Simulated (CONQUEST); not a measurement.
## A series of single points on GaAs

System: GaAs (F-43m, 4 atoms in the cell).
Method: Kohn-Sham DFT of a periodic cell, PBEsol, PseudoDojo NC PBEsol, no spin polarisation (CONQUEST 1.3).

The 7 runs differ only in the geometry, by an even scaling of the cell at fixed fractional positions. The structure derives from an entry of the Crystallography Open Database.

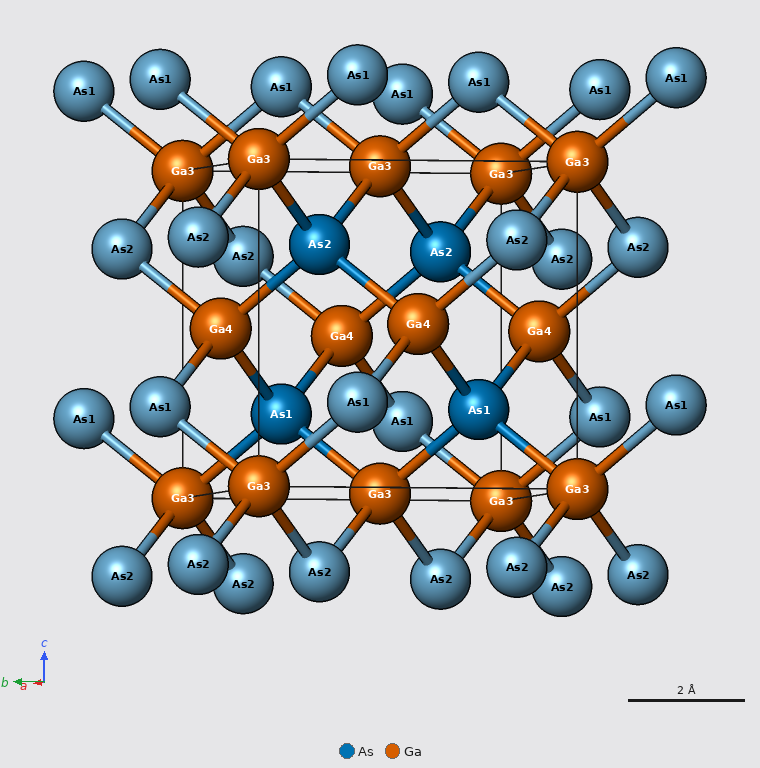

Figure 1. The structure of run 4 (ball-and-stick view of the cell 2 times as large as that of the calculation, set on its symmetry axes, seen at an oblique angle; neighbours outside the cell are drawn fainter; atoms are numbered from 1 in the order of the input).

## Input of run 4
```
IO.Title GaAs
IO.Coordinates coords.dat
IO.FractionalAtomicCoords T
IO.Iprint 2
IO.Iprint_init 1
General.NumberOfSpecies 2
General.PseudopotentialType hamann
AtomMove.TypeOfRun static
AtomMove.FullStress T
Grid.PointsAlongX 40
Grid.PointsAlongY 40
Grid.PointsAlongZ 60
DM.SolutionMethod diagon
Diag.MPMesh T
Diag.GammaCentred T
Diag.MPMeshX 7
Diag.MPMeshY 7
Diag.MPMeshZ 5
Diag.kT 0.00183747
minE.SCTolerance 1e-6
SC.MaxIters 100
IO.AtomChargeOutput T
%block ChemicalSpeciesLabel
1 74.920 As
2 69.720 Ga
%endblock
```

Command:
```bash
Conquest
```

Lattice vectors (Å) and fractional positions of run 4:
```
   3.997770    0.000000    0.000000
   0.000000    3.997770    0.000000
   0.000000    0.000000    5.653700
As  0.000000  0.500000  0.250000
As  0.500000  0.000000  0.750000
Ga  0.000000  0.000000  0.000000
Ga  0.500000  0.500000  0.500000
```

Run 2 has the same physical settings and fractional positions; its lattice vectors (Å) are:
```
   3.943739    0.000000    0.000000
   0.000000    3.943739    0.000000
   0.000000    0.000000    5.577289
```

## Results, with one run withheld

| run | volume per atom (Å³) | free energy per atom, from the lowest run given (meV) | pressure (GPa) | gap on the mesh (eV) |
| --- | --- | --- | --- | --- |
| 1 | 21.234 | 28.92 | 6.22 | 1.00 |
| 2 | 21.686 | ? | ? | ? |
| 3 | 22.138 | 5.67 | 2.38 | 0.65 |
| 4 | 22.590 | 0.79 | 1.03 | 0.48 |
| 5 | 23.041 | 0.00 | −0.50 | 0.33 |
| 6 | 23.493 | 3.41 | −1.88 | 0.18 |
| 7 | 23.945 | 10.11 | −2.93 | 0.00 |

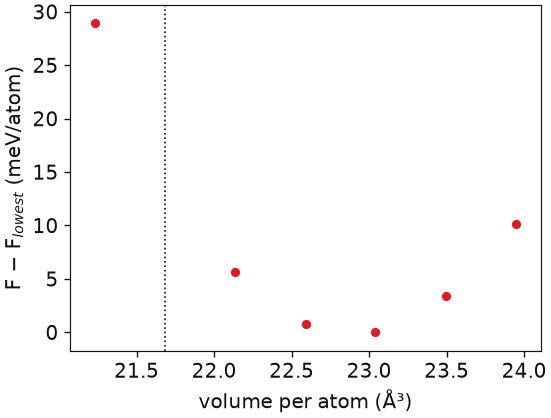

Figure 2. Free energy per atom of the runs given; the dotted line marks run 2.

Fit the runs given and predict run 2.

A cubic polynomial in V^(−2/3) (the Birch–Murnaghan form), fitted to the 6 runs given, misses them by at most 0.11 meV per atom. With x = V^(−2/3) − 0.12469 Å⁻², it reads F = 0.20734 + 974.9 x + 7.3654e+05 x² − 5.1293e+06 x³ (meV per atom). At run 2 it gives 14.92 meV per atom, and the run itself gives 14.72. The slope of the fit gives a pressure −dF/dV of 4.11 GPa there, and the run prints 4.02 GPa. The two needn't agree exactly: the fit is approximate, and the printed stress carries an error of its own. The fit has its minimum at 22.893 Å³ per atom, where V d²F/dV² gives 71.5 GPa: the bulk modulus at this level, since symmetry fixes the shape and the positions. The gap on the mesh goes, without turning, from 1.00 eV in run 1 to 0.00 eV in run 7; run 2 has 0.82 eV. These are gaps of this functional on this mesh, which can miss the band edges; they aren't the measured gap.

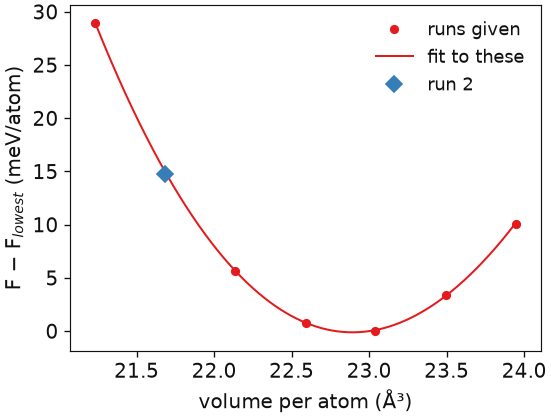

Figure 3. The fit and the withheld run.

## Some lines of the output (run 2)
```
[...]
          DFT Total Energy                 :      -364.556786555939084 Ha
          Free Energy (E-TS)               :      -364.571061717929922 Ha
          DFT Total Energy                 :      -364.569569410048473 Ha
          Free Energy (E-TS)               :      -364.569925952792062 Ha
          DFT Total Energy                 :      -364.569831763385366 Ha
          Free Energy (E-TS)               :      -364.569848583392684 Ha
          DFT Total Energy                 :      -364.569846833722977 Ha
          Free Energy (E-TS)               :      -364.569847684150773 Ha
          DFT Total Energy                 :      -364.569847479158966 Ha
          Free Energy (E-TS)               :      -364.569847630640368 Ha
          DFT Total Energy                 :      -364.569847493364819 Ha
      | Free Energy as E-TS      =      -364.569847630640368 Ha
      |* DFT total energy        =      -364.569847493364819 Ha
    force: Average pressure:      4.02200182 GPa
```

Notes: With a small basis of atomic orbitals these values can differ much from converged plane-wave results.

Time and hardware: 7 timed runs behind this (PBEsol equation of state) needed 55 to 65 s of wall time each (median 57 s), on one thread of Intel Xeon Platinum 8488C (Sapphire Rapids). The hosts were shared with other jobs, which can slow a run.
